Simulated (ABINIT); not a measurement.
## Hubbard response calculation, with input and output: SrVO₃ (part 3 of 4)

SrVO₃ (Pm-3m, 5 atoms in the cell); Kohn-Sham DFT of a periodic cell, LDA, DFT+U, JTH PAW LDA v2.0, spin-polarised (ABINIT 10.8.3); cutoff 625.86 eV, 4×4×4 k-mesh, fermi-dirac of 0.05 eV, collinear spins. The structure derives from an entry of the Crystallography Open Database.

Geometry of the input (Å; fractional positions):
```
3.8409  0.0000  0.0000
0.0000  3.8409  0.0000
0.0000  0.0000  3.8409
V  0.0000  0.0000  0.0000
Sr 0.5000  0.5000  0.5000
O  0.0000  0.0000  0.5000
O  0.0000  0.5000  0.0000
O  0.5000  0.0000  0.0000
```

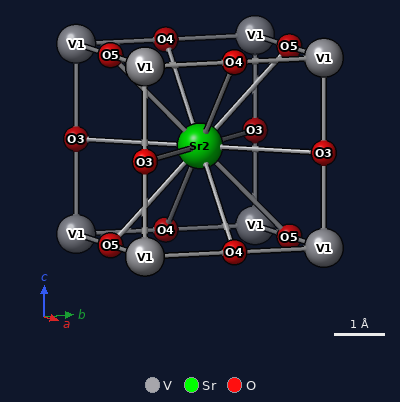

*The structure as given in the input (ball-and-stick view of the cell of the calculation, seen slightly off an axis; atoms are numbered from 1 in the order of the input). An atom can appear more than once, as a periodic image.*

### What the program printed, continued
```
 Atom   1. Occ. for lpawu and for spin  1 =   1.53944
 Atom   1. Occ. for lpawu and for spin  2 =   1.01488
 => On atom   1,  local Mag. for lpawu is       -0.524560

 == Occupation matrix for correlated orbitals:

 Occupation matrix for spin  1
     0.34704    0.00000    0.00000   -0.00000    0.00000
     0.00000    0.34704    0.00000   -0.00000    0.00000
     0.00000    0.00000    0.24917    0.00000   -0.00000
    -0.00000   -0.00000    0.00000    0.34704    0.00000
     0.00000    0.00000   -0.00000    0.00000    0.24917

 Occupation matrix for spin  2
     0.17969   -0.00000   -0.00000   -0.00000   -0.00000
    -0.00000    0.17969   -0.00000    0.00000   -0.00000
    -0.00000   -0.00000    0.23791   -0.00000   -0.00000
    -0.00000    0.00000   -0.00000    0.17969    0.00000
    -0.00000   -0.00000   -0.00000    0.00000    0.23791

 ---------- calculate U, (J) start ----------

 All pawujat  ok and equal to   1
 macro_uj=1 and nspden=2: standard determination of Hubbard U-parameter

*********************************************************************
************************  Linear Response U  ************************

 Info printed for perturbed atom:    1

  Perturbations           Occupations
 --------------- -----------------------------
    alpha [eV]     Unscreened      Screened
 --------------- -----------------------------
   0.0000000000   2.5590833587   2.5590833587
   0.0500000000   2.5515076557   2.5543257545

                    Scalar response functions:
                    Chi0 [eV^-1]:     -0.33670
                    Chi [eV^-1]:      -0.09515

 The scalar U from the two-point regression scheme is   7.53947 eV.
*********************************************************************
*********************************************************************
Note: For more reliable linear regressions of the response
matrices, it is advised that you have more than two points.
See the LRUJ protocol for more information.

 URES      ii    nat       r_max    U(J)[eV]   U_ASA[eV]   U_inf[eV]
 URES       1      1     0.00000     1.88487     1.48933     1.23293
 URES       2      8    12.57170     6.60867     5.22186     4.32288
 URES       3     27    12.57170     7.26059     5.73697     4.74932
 URES       4     64    25.14330     7.42169     5.86427     4.85470
 URES       5    125    25.14330     7.47916     5.90968     4.89229
 URES       6    216    37.71500     7.50457     5.92975     4.90891

 ---------- calculate U, (J) end --------------

================================================================================

 ----iterations are completed or convergence reached----

 Mean square residual over all n,k,spin=   50.918E-09; max=  88.737E-06
 reduced coordinates (array xred) for    5 atoms
       0.000000000000      0.000000000000      0.000000000000
       0.500000000000      0.500000000000      0.500000000000
       0.000000000000      0.000000000000      0.500000000000
       0.000000000000      0.500000000000      0.000000000000
       0.500000000000      0.000000000000      0.000000000000
 rms dE/dt=  1.0677E-08; max dE/dt=  8.5701E-09; dE/dt below (all hartree)
    1      -0.000000010799      0.000000004982     -0.000000001260
    2       0.000000006074     -0.000000033567      0.000000008570
    3      -0.000000008305      0.000000003669      0.000000002747
    4       0.000000005227     -0.000000001420     -0.000000014486
    5      -0.000000000234     -0.000000000772      0.000000000337

 cartesian coordinates (angstrom) at end:
    1      0.00000000000000     0.00000000000000     0.00000000000000
    2      1.92044999870373     1.92044999870373     1.92044999870373
    3      0.00000000000000     0.00000000000000     1.92044999870373
    4      0.00000000000000     1.92044999870373     0.00000000000000
    5      1.92044999870373     0.00000000000000     0.00000000000000

 cartesian forces (hartree/bohr) at end:
    1      0.00000000126635    -0.00000000143340     0.00000000006083
    2     -0.00000000105829     0.00000000387771    -0.00000000129349
    3      0.00000000092277    -0.00000000125243    -0.00000000049124
    4     -0.00000000094162    -0.00000000055130     0.00000000188306
    5     -0.00000000018920    -0.00000000064057    -0.00000000015916
 frms,max,avg= 1.3990724E-09 3.8777066E-09   2.214E-10  7.470E-10  1.127E-10 h/b

 cartesian forces (eV/Angstrom) at end:
    1      0.00000006511834    -0.00000007370815     0.00000000312821
    2     -0.00000005441963     0.00000019939969    -0.00000006651415
    3      0.00000004745051    -0.00000006440267    -0.00000002526072
    4     -0.00000004842012    -0.00000002834923     0.00000009683080
    5     -0.00000000972910    -0.00000003293964    -0.00000000818414
 frms,max,avg= 7.1943193E-08 1.9939969E-07   1.139E-08  3.841E-08  5.798E-09 e/A
 length scales=  1.000000000000  1.000000000000  1.000000000000 bohr
              =  0.529177210544  0.529177210544  0.529177210544 angstroms
 Fermi (or HOMO) energy (hartree) =   0.29574   Average Vxc (hartree)=  -0.43931
 Magnetization (Bohr magneton)=  6.23122441E-01
 Total spin up =  2.08115612E+01   Total spin down =  2.01884388E+01
 Eigenvalues (hartree) for nkpt=  36  k points, SPIN UP:
 kpt#   1, nband= 26, wtk=  0.01563, kpt=  0.0000  0.0000  0.0000 (reduced coord)
  -2.11333   -1.16365   -1.16365   -1.16365   -0.96504   -0.42140   -0.37547   -0.37547
  -0.30536   -0.30536   -0.30536    0.10309    0.10309    0.10309    0.17486    0.17486
   0.17486    0.20650    0.20650    0.20650    0.24881    0.24881    0.24881    0.33561
   0.33561    0.42051
      occupation numbers for kpt#   1
   1.00000    1.00000    1.00000    1.00000    1.00000    1.00000    1.00000    1.00000
   1.00000    1.00000    1.00000    1.00000    1.00000    1.00000    1.00000    1.00000
   1.00000    1.00000    1.00000    1.00000    1.00000    1.00000    1.00000    0.00000
   0.00000    0.00000
 prteigrs : prtvol=0 or 1, do not print more k-points.

 Eigenvalues (hartree) for nkpt=  36  k points, SPIN DOWN:
 kpt#   1, nband= 26, wtk=  0.01563, kpt=  0.0000  0.0000  0.0000 (reduced coord)
  -2.09290   -1.14392   -1.14392   -1.14392   -0.96504   -0.41983   -0.37397   -0.37397
  -0.30530   -0.30530   -0.30530    0.10516    0.10516    0.10516    0.17625    0.17625
   0.17625    0.20770    0.20770    0.20770    0.26729    0.26729    0.26729    0.34897
   0.34897    0.42065
      occupation numbers for kpt#   1
   1.00000    1.00000    1.00000    1.00000    1.00000    1.00000    1.00000    1.00000
   1.00000    1.00000    1.00000    1.00000    1.00000    1.00000    1.00000    1.00000
   1.00000    1.00000    1.00000    1.00000    1.00000    1.00000    1.00000    0.00000
   0.00000    0.00000
 prteigrs : prtvol=0 or 1, do not print more k-points.

--- !EnergyTerms
iteration_state     : {dtset: 2, }
comment             : Components of total free energy in Hartree
kinetic             :  4.18881143350563E+01
hartree             :  3.45135623817664E+01
xc                  : -1.93976496752055E+01
Ewald energy        : -1.14255738979003E+02
psp_core            :  6.30661509644443E+00
local_psp           : -1.10417058121257E+02
PAW spherical_terms :  9.28969916353107E+00
internal            : -1.52072455798667E+02
'-kT*entropy'       : -6.31625205452598E-04
total_energy        : -1.52073087423873E+02
total_energy_eV     : -4.13811951950984E+03
...

--- !EnergyTermsDC
iteration_state     : {dtset: 2, }
comment             : '"Double-counting" decomposition of free energy'
band_energy         : -1.46579789507755E+01
Ewald energy        : -1.14255738979003E+02
psp_core            :  6.30661509644443E+00
xc_dc               : -3.07947292487452E+01
PAW spherical_terms :  1.33406627050545E+00
internal            : -1.52067765811574E+02
'-kT*entropy'       : -6.31625205452598E-04
total_energy_dc     : -1.52068397436780E+02
total_energy_dc_eV  : -4.13799189845956E+03
...

--- !EnergyTermsWithPAWCore
iteration_state     : {dtset: 2, }
comment             : 'Components of total free energy, including PAW core contributions'
Total energy        : -4.34803538138402E+03
Total energy DC     : -4.34803069139692E+03
Total energy (eV)   : -1.18316070174032E+05
Total energy DC (eV): -1.18315942552981E+05
...

 Cartesian components of stress tensor (hartree/bohr^3)
  sigma(1 1)=  3.14197038E-04  sigma(3 2)= -3.11889401E-12
  sigma(2 2)=  3.14197132E-04  sigma(3 1)=  1.92967483E-11
  sigma(3 3)=  3.14197101E-04  sigma(2 1)=  5.14635715E-11

-Cartesian components of stress tensor (GPa)         [Pressure= -9.2440E+00 GPa]
- sigma(1 1)=  9.24399602E+00  sigma(3 2)= -9.17610297E-08
- sigma(2 2)=  9.24399876E+00  sigma(3 1)=  5.67729935E-07
- sigma(3 3)=  9.24399786E+00  sigma(2 1)=  1.51411055E-06

================================================================================
== DATASET  3 ==================================================================

--- !DatasetInfo
iteration_state: {dtset: 3, }
dimensions: {natom: 5, nkpt: 36, mband: 26, nsppol: 2, nspinor: 1, nspden: 2, mpw: 2028, }
cutoff_energies: {ecut:  23.0, pawecutdg:  45.0, }
electrons: {nelect:   4.10000000E+01, charge:   0.00000000E+00, occopt:   3.00000000E+00, tsmear:   1.83746611E-03, }
meta: {optdriver: 0, ionmov: 0, optcell: 0, iscf: 17, paral_kgb: 0, }
...

 Exchange-correlation functional for the present dataset will be:
  LDA: Perdew-Wang 92 LSD fit to Ceperley-Alder data - ixc=7
  J.P.Perdew and Y.Wang, PRB 45, 13244 (1992)

 Real(R)+Recip(G) space primitive vectors, cartesian coordinates (Bohr,Bohr^-1):
 R(1)=  7.2582491  0.0000000  0.0000000  G(1)=  0.1377743  0.0000000  0.0000000
 R(2)=  0.0000000  7.2582491  0.0000000  G(2)=  0.0000000  0.1377743  0.0000000
 R(3)=  0.0000000  0.0000000  7.2582491  G(3)=  0.0000000  0.0000000  0.1377743
 Unit cell volume ucvol=  3.8238038E+02 bohr^3
 Angles (23,13,12)=  9.00000000E+01  9.00000000E+01  9.00000000E+01 degrees

 Coarse grid specifications (used for wave-functions):

 getcut: wavevector=  0.0000  0.0000  0.0000  ngfft=  32  32  32
         ecut(hartree)=     23.000   => boxcut(ratio)=   2.04216

 Fine grid specifications (used for densities):

 getcut: wavevector=  0.0000  0.0000  0.0000  ngfft=  45  45  45
         ecut(hartree)=     45.000   => boxcut(ratio)=   2.00747
--------------------------------------------------------------------------------

-inwffil : will read wavefunctions from disk file runi_DS3_WFK

 ******************************************
 DFT+U Method used: FLL
 ******************************************

================================================================================

--- !BeginCycle
iteration_state: {dtset: 3, }
solver: {iscf: 17, nstep: 120, nline: 4, wfoptalg: 10, }
tolerances: {tolvrs: 1.00E-09, }
...

     iter   Etot(hartree)      deltaE(h)  residm     nres2   difmagsph maxmagsph
 ETOT  1  -152.06375258095    -1.521E+02 1.424E-04 2.423E-02 5.285E-01 5.285E-01
 ETOT  2  -152.06373209353     2.049E-05 1.750E-04 1.769E-02 3.118E-04 5.284E-01
 ETOT  3  -152.06370721065     2.488E-05 1.733E-04 6.855E-04 1.682E-04 5.285E-01
 ETOT  4  -152.06371029185    -3.081E-06 2.007E-04 1.164E-03 2.318E-04 5.287E-01
 ETOT  5  -152.06370893408     1.358E-06 1.749E-04 4.030E-04 6.335E-05 5.286E-01
 ETOT  6  -152.06370834034     5.937E-07 1.914E-04 2.223E-05 5.787E-05 5.286E-01
 ETOT  7  -152.06370831967     2.067E-08 1.553E-04 1.833E-06 8.720E-06 5.286E-01
 ETOT  8  -152.06370831941     2.652E-10 1.625E-04 1.033E-06 2.289E-06 5.286E-01
 ETOT  9  -152.06370831790     1.510E-09 1.237E-04 8.099E-09 6.200E-07 5.286E-01
 ETOT 10  -152.06370831792    -2.589E-11 1.245E-04 6.835E-09 1.724E-06 5.286E-01
 ETOT 11  -152.06370831793    -3.581E-12 9.030E-05 7.980E-09 5.964E-07 5.286E-01
 ETOT 12  -152.06370831792     1.114E-11 8.833E-05 3.246E-10 9.371E-07 5.286E-01

 At SCF step   12       nres2   =  3.25E-10 < tolvrs=  1.00E-09 =>converged.

 Cartesian components of stress tensor (hartree/bohr^3)
  sigma(1 1)=  3.11027893E-04  sigma(3 2)=  2.36947418E-11
  sigma(2 2)=  3.11027852E-04  sigma(3 1)= -2.46494449E-11
  sigma(3 3)=  3.11027894E-04  sigma(2 1)= -4.78426577E-11

--- !ResultsGS
iteration_state: {dtset: 3, }
comment   : Summary of ground state results
lattice_vectors:
- [  7.2582491,   0.0000000,   0.0000000, ]
- [  0.0000000,   7.2582491,   0.0000000, ]
- [  0.0000000,   0.0000000,   7.2582491, ]
lattice_lengths: [   7.25825,    7.25825,    7.25825, ]
lattice_angles: [ 90.000,  90.000,  90.000, ] # degrees, (23, 13, 12)
lattice_volume:   3.8238038E+02
convergence: {deltae:  1.114E-11, res2:  3.246E-10, residm:  8.833E-05, diffor: null, }
etotal    :  -1.52063708E+02
entropy   :   0.00000000E+00
fermie    :   2.96175176E-01
cartesian_stress_tensor: # hartree/bohr^3
- [  3.11027893E-04,  -4.78426577E-11,  -2.46494449E-11, ]
- [ -4.78426577E-11,   3.11027852E-04,   2.36947418E-11, ]
- [ -2.46494449E-11,   2.36947418E-11,   3.11027894E-04, ]
pressure_GPa:  -9.1508E+00
xred      :
- [  0.0000E+00,   0.0000E+00,   0.0000E+00,  V]
- [  5.0000E-01,   5.0000E-01,   5.0000E-01, Sr]
- [  0.0000E+00,   0.0000E+00,   5.0000E-01,  O]
- [  0.0000E+00,   5.0000E-01,   0.0000E+00,  O]
- [  5.0000E-01,   0.0000E+00,   0.0000E+00,  O]
cartesian_forces: # hartree/bohr
- [ -1.84218630E-09,  -2.37266727E-09,  -1.58302507E-09, ]
- [ -1.41591512E-09,   5.64920406E-09,   3.49829194E-10, ]
- [  1.16897331E-09,  -2.33799052E-09,   1.51771925E-09, ]
- [ -1.04183649E-09,  -1.07782495E-09,  -4.59072107E-10, ]
- [  3.13096461E-09,   1.39278684E-10,   1.74548733E-10, ]
force_length_stats: {min:   1.56776181E-09, max:   5.83444107E-09, mean:   3.39183870E-09, }
...

 Integrated electronic and magnetization densities in atomic spheres:
 ------------------------------------------------------------------------------------------------------------
 Radius=ratsph(iatom), smearing ratsm=  0.0000. Diff(up-dn)=approximate z local magnetic moment.
    Atom    Radius    up_density   dn_density  Total(up+dn)  Diff(up-dn)
    1  V   2.21063     5.937925     5.409343     11.347268     0.528583
    2 Sr   2.20670     3.651364     3.651516      7.302880    -0.000152
    3  O   1.41465     2.280105     2.267477      4.547582     0.012628
    4  O   1.41465     2.280105     2.267477      4.547582     0.012628
    5  O   1.41465     2.280105     2.267477      4.547582     0.012628
 ------------------------------------------------------------------------------------------------------------
  Sum:                16.429604    15.863289     32.292893     0.566315
 Total magnetization (from the atomic spheres):                0.566315
 Total magnetization (exact up - dn):                          0.623138

 ---------- DFT+U DATA ---------------------------------------------------

 ====== For Atom     1, occupations for correlated orbitals. lpawu =   2

 Atom   1. Occ. for lpawu and for spin  1 =   1.53714
 Atom   1. Occ. for lpawu and for spin  2 =   1.01243
 => On atom   1,  local Mag. for lpawu is       -0.524705

 == Occupation matrix for correlated orbitals:

 Occupation matrix for spin  1
     0.34663   -0.00000    0.00000   -0.00000   -0.00000
    -0.00000    0.34663    0.00000    0.00000    0.00000
     0.00000    0.00000    0.24863   -0.00000    0.00000
    -0.00000    0.00000   -0.00000    0.34663   -0.00000
    -0.00000    0.00000    0.00000   -0.00000    0.24863

 Occupation matrix for spin  2
     0.17922   -0.00000   -0.00000   -0.00000   -0.00000
    -0.00000    0.17922   -0.00000    0.00000   -0.00000
    -0.00000   -0.00000    0.23738    0.00000    0.00000
    -0.00000    0.00000    0.00000    0.17922    0.00000
    -0.00000   -0.00000    0.00000    0.00000    0.23738

 ---------- calculate U, (J) start ----------

 All pawujat  ok and equal to   1
 macro_uj=1 and nspden=2: standard determination of Hubbard U-parameter

*********************************************************************
************************  Linear Response U  ************************

 Info printed for perturbed atom:    1

  Perturbations           Occupations
 --------------- -----------------------------
    alpha [eV]     Unscreened      Screened
 --------------- -----------------------------
   0.0000000000   2.5590833587   2.5590833587
   0.1000000000   2.5440196609   2.5495723958

                    Scalar response functions:
                    Chi0 [eV^-1]:     -0.33475
                    Chi [eV^-1]:      -0.09511

 The scalar U from the two-point regression scheme is   7.52687 eV.
*********************************************************************
*********************************************************************
Note: For more reliable linear regressions of the response
matrices, it is advised that you have more than two points.
See the LRUJ protocol for more information.

 URES      ii    nat       r_max    U(J)[eV]   U_ASA[eV]   U_inf[eV]
 URES       1      1     0.00000     1.88172     1.48684     1.23087
 URES       2      8    12.57170     6.59763     5.21313     4.31566
 URES       3     27    12.57170     7.24845     5.72738     4.74138
 URES       4     64    25.14330     7.40929     5.85447     4.84659
 URES       5    125    25.14330     7.46666     5.89980     4.88411
 URES       6    216    37.71500     7.49202     5.91984     4.90070

 ---------- calculate U, (J) end --------------

================================================================================

 ----iterations are completed or convergence reached----
```

A run of the ABINIT calculation behind this (5 atoms in its input) needed 8.5 min of wall time on one thread of Arm Neoverse V1. The host was shared, so the time is rough.
